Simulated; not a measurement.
```xyz
24
Lattice="4.8616 0.0000 0.0000 0.0000 4.8616 0.0000 0.0000 0.0000 28.3694" Properties=species:S:1:pos:R:3 pbc="T T T"
Mo    0.0000    2.4308    7.6722
Si    2.4308    2.4308    8.6022
Mo    1.2196    0.0000    8.7843
Mo    3.6420    0.0000    8.7843
Mo    0.0000    2.4308    9.9582
Si    0.0000    0.0000   11.1577
Mo    2.4308    1.2188   11.1415
Mo    2.4308    3.6428   11.1415
Mo    0.0000    2.4308   12.4204
Si    2.4308    2.4308   13.5699
Mo    1.2139    0.0000   13.5858
Mo    3.6476    0.0000   13.5858
Mo    0.0000    2.4308   14.8267
Si    0.0000    0.0000   16.0085
Mo    2.4308    1.2186   15.9895
Mo    2.4308    3.6430   15.9895
Mo    0.0000    2.4308   17.3303
Si    2.4308    2.4308   18.4049
Mo    1.2100    0.0000   18.3910
Mo    3.6516    0.0000   18.3910
Mo    0.0000    2.4308   19.8500
Si    0.0000    0.0000   20.7962
Mo    2.4308    1.1931   20.6716
Mo    2.4308    3.6685   20.6716
```

Computed without spin polarisation.

These are results of DFT PBEsol, scalar-relativistic, plane waves, PAW, not measurements.

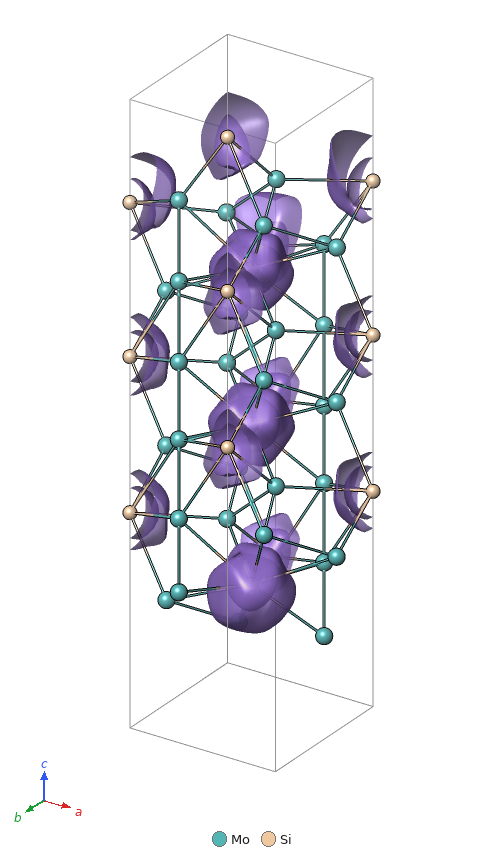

SiMo₃ (slab). Isosurface of the ELF at 0.6 (purple), seen at an oblique angle. Only the valence region is drawn (cores and ρ < 0.01 e/Å³ removed). Sticks mark near contacts.

### Describe the localisation domains.

The ELF exceeds this value in six regions wrapped around Si (the valence shell of each), counted in one cell of 24 atoms. Counts are for one cell; the picture repeats the cell along the surface.

Values along some short contacts:
Mo–Mo (2.29 Å): the ELF is about 0.40 at the midpoint. Si–Mo (2.58 Å): the ELF peaks at about 0.65 in the valence shell of Si, 0.9 Å from its nucleus, and is about 0.35 at the midpoint.

### Metal or insulator at this level of theory?

It is metallic or semimetallic at this level of theory: no gap opens.

The PBEsol relaxation behind this (24 atoms in its input) needed 8.2 min on 2 threads of Intel Xeon 6975P-C (Granite Rapids), with a peak memory of 2.2 GiB. Launch command: `dft run input.yaml --threads 2 --pin off --max-ram 5120MiB --backend cpu --events-out ev --progress --plain --runs-dir out`. The host was shared, and the program was a development build.
